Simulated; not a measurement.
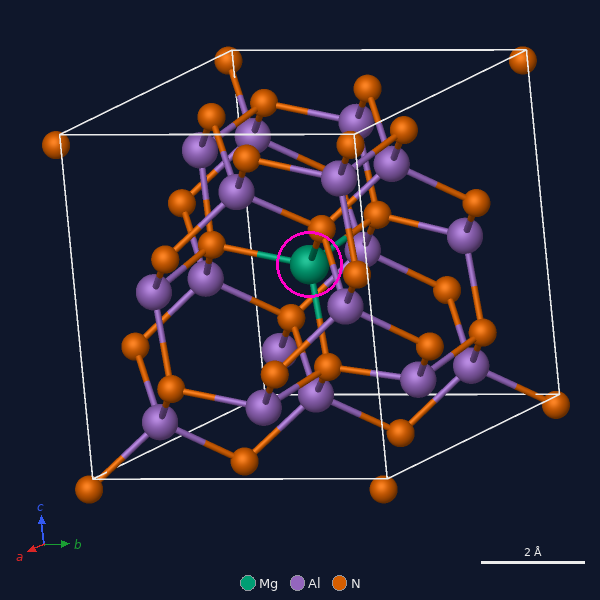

Drawn in the ball-and-stick manner and seen slightly off an axis. The supercell is drawn as a box. The host is AlN, in a cell of 36 sites, and the cell carries a charge of -1. A ring marks the defect's site.

### Which defect is modelled here, and what are its neighbours?

Magnesium on an aluminium site (a substitutional impurity). It is bonded to four N in a tetrahedral arrangement at about 2.0 Å.

The atoms were relaxed in the host's cell with DFT PBE, scalar-relativistic, plane waves, PAW.

The PBE relaxation behind this (36 atoms in its input) took 7.8 s (wall time) on 8 threads of Arm Neoverse V2, with a peak memory of 0.74 GiB. The machine was shared, so the time is rough. The program was a development build.
